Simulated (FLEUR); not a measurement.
## A series of single points on PbS

System: PbS (R3m, 2 atoms in the cell).
Method: Kohn-Sham DFT of a periodic cell, PBE, all-electron, no spin polarisation (FLEUR MaX-R8.1 (patched build s14)).

The 7 runs differ only in the geometry, by an even scaling of the cell at fixed fractional positions. The structure derives from a Materials Project entry.

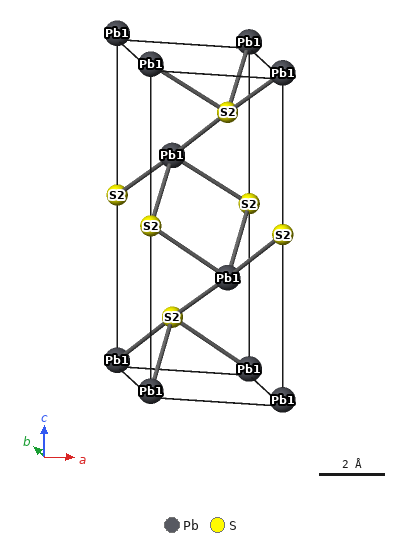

Figure 1. The structure of run 4 (ball-and-stick view of the cell 3 times as large as that of the calculation, set on its symmetry axes, seen slightly off an axis; atoms are numbered from 1 in the order of the input).

**Input of run 4**
```
<?xml version="1.0" encoding="UTF-8" standalone="no"?>
<fleurInput fleurInputVersion="0.39">
   <comment>
      PbS                                                                                                 
   </comment>
   <calculationSetup>
      <cutoffs Kmax="3.86" Gmax="12.0" GmaxXC="12.0" numbands="0"/>
      <scfLoop itmax="60" minDistance="0.00001" maxIterBroyd="15" imix="Anderson" alpha="0.05" precondParam="0.0" spinf="2.0"/>
      <coreElectrons ctail="T" frcor="F" kcrel="0" coretail_lmax="0"/>
      <xcFunctional name="pbe" relativisticCorrections="F"/>
      <magnetism jspins="1"/>
      <soc l_soc="F" theta="0.0" phi="0.0" spav="F"/>
      <expertModes spex="0" secvar="F"/>
      <geometryOptimization l_f="T" forcealpha="1.0" forcemix="BFGS" epsdisp="0.0005" epsforce="0.0002"/>
      <ldaU l_linMix="F" mixParam="0.05" spinf="1.0"/>
   </calculationSetup>
   <cell>
      <bzIntegration valenceElectrons="26.0" mode="hist" fermiSmearingEnergy="0.00183747">
         <kPointListSelection listName="default-1"/>
         <!-- k-points included here -->
         <xi:include xmlns:xi="http://www.w3.org/2001/XInclude" href="kpts.xml"> </xi:include>
      </bzIntegration>
      <!-- symmetry operations included here -->
      <xi:include xmlns:xi="http://www.w3.org/2001/XInclude" href="sym.xml"> </xi:include>
      <bulkLattice scale="1.0">
         <bravaisMatrix>
            <row-1>    3.9923520178922591     2.3049855121348943     6.5231763209577718</row-1>
            <row-2>   -3.9923520178922591     2.3049855121348943     6.5231763209577718</row-2>
            <row-3>    0.0000000000000000    -4.6099710244587611     6.5231763209577718</row-3>
         </bravaisMatrix>
      </bulkLattice>
   </cell>
   <atomSpecies>
      <species name="Lead (Pb)" element="Pb" atomicNumber="82">
         <mtSphere radius="2.66" gridPoints="879" logIncrement="0.015"/>
         <atomicCutoffs lmax="11" lnonsphr="8"/>
         <electronConfig flipSpins="F">
            <coreConfig>(1s1/2) (2s1/2) (2p1/2) (2p3/2) (3s1/2) (3p1/2) (3p3/2) (4s1/2) (3d3/2) (3d5/2) (4p1/2) (4p3/2) (4d3/2) (4d5/2) (4f5/2) (4f7/2) (5s1/2)</coreConfig>
            <valenceConfig>(5p1/2) (5p3/2) (6s1/2) (5d3/2) (5d5/2) (6p1/2) (6p3/2)</valenceConfig>
            <stateOccupation state="(6p1/2)" spinUp="0.333333" spinDown="0.333333"/>
            <stateOccupation state="(6p3/2)" spinUp="0.666667" spinDown="0.666667"/>
         </electronConfig>
         <energyParameters s="6" p="6" d="5" f="5"/>
         <lo type="SCLO" l="1" n="5" eDeriv="0"/>
         <lo type="SCLO" l="1" n="5" eDeriv="1"/>
         <lo type="SCLO" l="0" n="6" eDeriv="2"/>
         <lo type="SCLO" l="2" n="5" eDeriv="2"/>
         <lo type="SCLO" l="3" n="5" eDeriv="2"/>
      </species>
      <species name="Sulfur (S)" element="S" atomicNumber="16">
         <mtSphere radius="2.15" gridPoints="735" logIncrement="0.016"/>
         <atomicCutoffs lmax="9" lnonsphr="7"/>
         <electronConfig flipSpins="F">
            <coreConfig>(1s1/2) (2s1/2) (2p1/2) (2p3/2)</coreConfig>
            <valenceConfig>(3s1/2) (3p1/2) (3p3/2)</valenceConfig>
            <stateOccupation state="(3p1/2)" spinUp="0.666667" spinDown="0.666667"/>
            <stateOccupation state="(3p3/2)" spinUp="1.333333" spinDown="1.333333"/>
         </electronConfig>
         <energyParameters s="3" p="3" d="3" f="4"/>
         <lo type="SCLO" l="0" n="3" eDeriv="2"/>
         <lo type="SCLO" l="1" n="3" eDeriv="2"/>
         <lo type="SCLO" l="2" n="3" eDeriv="2"/>
         <lo type="SCLO" l="3" n="4" eDeriv="2"/>
      </species>
   </atomSpecies>
   <atomGroups>
      <atomGroup species="Lead (Pb)">
         <relPos label="                   1">-.0194342200 -.0194342200 -.0194342200</relPos>
         <force calculate="T" relaxXYZ="TTT"/>
      </atomGroup>
      <atomGroup species="Sulfur (S)">
         <relPos label="                   2">.4750355500 .4750355500 .4750355500</relPos>
         <force calculate="T" relaxXYZ="TTT"/>
      </atomGroup>
   </atomGroups>
   <output dos="F" band="F" slice="F">
      <checks vchk="F" cdinf="F"/>
      <bandDOS minEnergy="-.5*Htr" maxEnergy="0.5*Htr" sigma="0.015" storeEVData="T"/>
      <vacuumDOS vacdos="F" integ="F" star="F" nstars="0" locx1="0.0" locy1="0.0" locx2="0.0" locy2="0.0" nstm="0" tworkf="0.0"/>
      <unfoldingBand unfoldBand="F" supercellX="1" supercellY="1" supercellZ="1"/>
      <plotting iplot="0" polar="F">
         <plot TwoD="T" vec1="  1.0  0.0  0.0" vec2="  0.0  1.0  0.0" vec3="  0.0  0.0  1.0" zero="  0.0  0.0  0.0" file="plot"/>
      </plotting>
      <chargeDensitySlicing numkpt="0" minEigenval="0.0" maxEigenval="0.0" nnne="0" pallst="F"/>
      <specialOutput eonly="F"/>
      <magneticCircularDichroism mcd="F" energyLo="-10.0" energyUp="0.0"/>
   </output>
  <!-- We include the file relax.xml here to enable relaxations (see documentation) -->
  <xi:include xmlns:xi="http://www.w3.org/2001/XInclude" href="relax.xml"> <xi:fallback/> </xi:include>
</fleurInput>
```

Command:
```bash
inpgen -f crystal.txt -profile fastHighL; fleur
```

Run 2 has the same physical settings and fractional positions; its lattice vectors (Å) are:
```
   2.084109    1.203261    3.405263
  -2.084109    1.203261    3.405263
   0.000000   -2.406521    3.405263
```

**Results, with one run withheld**

```tsv
run	volume per atom (Å³)	free energy per atom, from the lowest run given (meV)	gap on the mesh (eV)
1	25.085	29.73	0.23
2	25.618	?	?
3	26.152	6.50	0.39
4	26.686	1.35	0.46
5	27.220	0.00	0.52
6	27.753	2.07	0.58
7	28.287	7.23	0.64
```

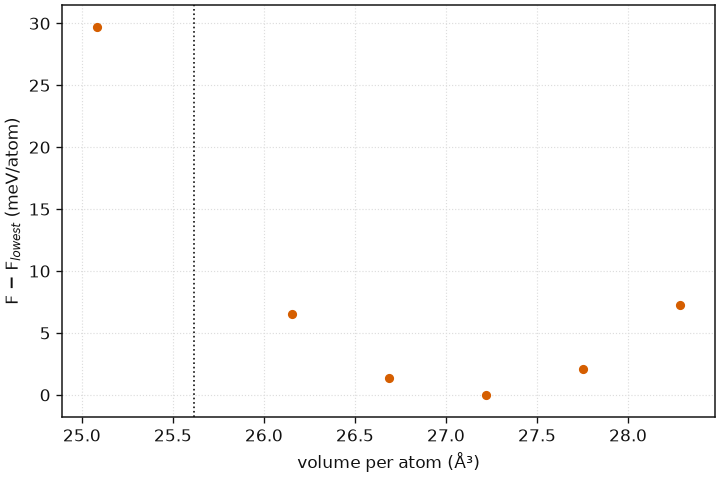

Figure 2. Free energy per atom of the runs given; the dotted line marks run 2.

What should run 2 give?

A cubic polynomial in V^(−2/3) (the Birch–Murnaghan form), fitted to the 6 runs given, misses them by at most 0.01 meV per atom. With x = V^(−2/3) − 0.11158 Å⁻², it reads F = 0.63384 + 1471.4 x + 8.2303e+05 x² + 1.8002e+05 x³ (meV per atom). At run 2 it gives 15.82 meV per atom, and the run itself gives 15.78. The fit has its minimum at 27.156 Å³ per atom, where V d²F/dV² gives 52.8 GPa. Cell shape and fractional positions are held, so this is the stiffness under even scaling; the relaxed bulk modulus wasn't computed. The gap on the mesh goes, without turning, from 0.23 eV in run 1 to 0.64 eV in run 7; run 2 has 0.31 eV. These are gaps of this functional on this mesh, which can miss the band edges; they aren't the measured gap.

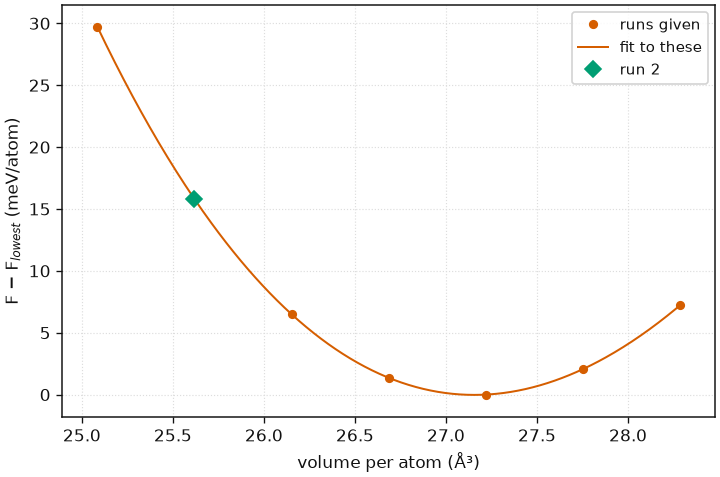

Figure 3. The fit and the withheld run.

**Output (run 2)**
```
Welcome to FLEUR        (www.flapw.de)
      MaX-Release 8.1          (www.max-centre.eu)

 ========== k-point set info ==========
 Selected k-point list: default-1
 k-point list type: mesh
 8 x 8 x 8
 Number of k points: 65

 ------------Calculation Setup---------------------------
 Number of OMP-threads    :            1
 Number of basis functions:          414
 Approximate size of matrices (H+S) per k-point:         0.005 GB
 --------------------------------------------------------

 Iteration:     1   Distance:      10.69285615 me/bohr^3

 Iteration:     2   Distance:       9.73854416 me/bohr^3

 Iteration:     3   Distance:       4.89137848 me/bohr^3

 Iteration:     4   Distance:       2.58120087 me/bohr^3

 Iteration:     5   Distance:       0.67449732 me/bohr^3

 Iteration:     6   Distance:       0.24365764 me/bohr^3

 Iteration:     7   Distance:       0.19631317 me/bohr^3

 Iteration:     8   Distance:       0.02789192 me/bohr^3

 Iteration:     9   Distance:       0.01074752 me/bohr^3

 Iteration:    10   Distance:       0.00262026 me/bohr^3

 Iteration:    11   Distance:       0.00071205 me/bohr^3

 Iteration:    12   Distance:       0.00061671 me/bohr^3

 Iteration:    13   Distance:       0.00016011 me/bohr^3

 Iteration:    14   Distance:       0.00002225 me/bohr^3

 Iteration:    15   Distance:       0.00000872 me/bohr^3

 ********************************************************************
 Run finished successfully
 Stop message:
   all done
 ********************************************************************
```

Notes: Spin–orbit coupling is left out, which matters for Pb.

Wall times with 2 atoms in the input: PBE equation of state (6 runs), 49 to 68 s each; PBE single point, 81 s. They ran on one thread of Intel Xeon Platinum 8581C (Emerald Rapids). Each time covers all that its run computed. The hosts were shared with other jobs.
